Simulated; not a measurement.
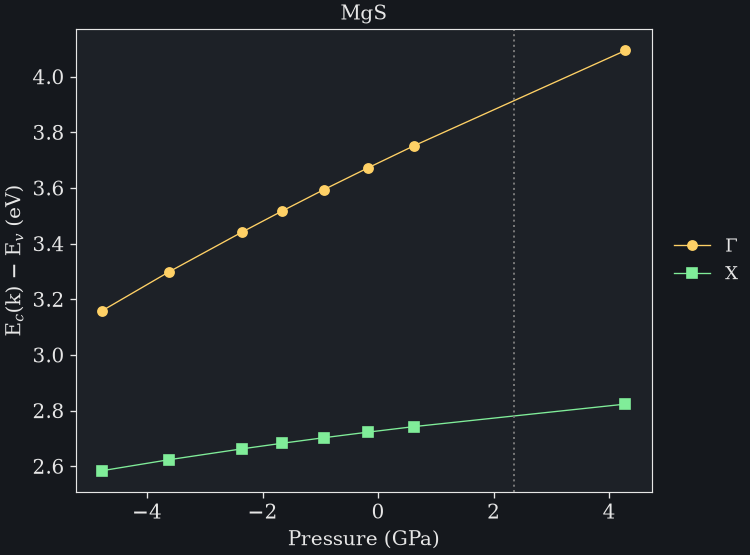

Lowest conduction level at Γ, counted from the valence-band top at Γ, and the lowest one over the whole k mesh, at X. One run is left out (dotted line).

System: rocksalt MgS, space group Fm-3m (No. 225), 2 atoms in the primitive cell. The cell is scaled uniformly. Method: PBEsol, built-in PAW set, no spin polarisation, no spin-orbit coupling, 10×10×10 k mesh, 420 eV cutoff, Fermi-Dirac smearing of 0.03 eV.

```
pressure  Γ (eV)  X (eV)  volume (Å³/atom)
−4.8 GPa    3.16    2.58             18.67
−3.6 GPa    3.30    2.62             18.31
−2.3 GPa    3.44    2.66             17.96
−1.7 GPa    3.52    2.68             17.79
−0.9 GPa    3.59    2.70             17.61
−0.2 GPa    3.67    2.72             17.43
 0.6 GPa    3.75    2.74             17.26
 4.3 GPa    4.09    2.82             16.55
```

Question: Fill in the row for 2.4 GPa.

Answer: Fits through the other points give 3.92 eV at Γ (a parabola) and 2.78 eV at X (a straight line). The run itself gives 3.92 and 2.78 eV, within 0.01 eV of the estimates.

Question: What are the pressure coefficients?

Answer: Straight lines through the points have slopes of +103 at Γ and +26 at X (meV per GPa). The points bend away from straight lines by up to 0.03 eV, so these are means over the range.

The PAW data sets were made with another functional. LDA, GGA and most meta-GGA functionals understate gaps.

Run times: 9 timed runs behind this (inputs of 2 atoms) took 1.2 to 10 s of wall time each (median 1.3 s), on one thread of Arm Neoverse V2 or Intel Xeon 6975P-C (Granite Rapids). Launch command: `dft run input.yaml --threads 1 --pin off --max-ram 3072MiB --backend cpu --events-out ev --progress --plain --runs-dir out`. The hosts were shared, and the program was a development build.
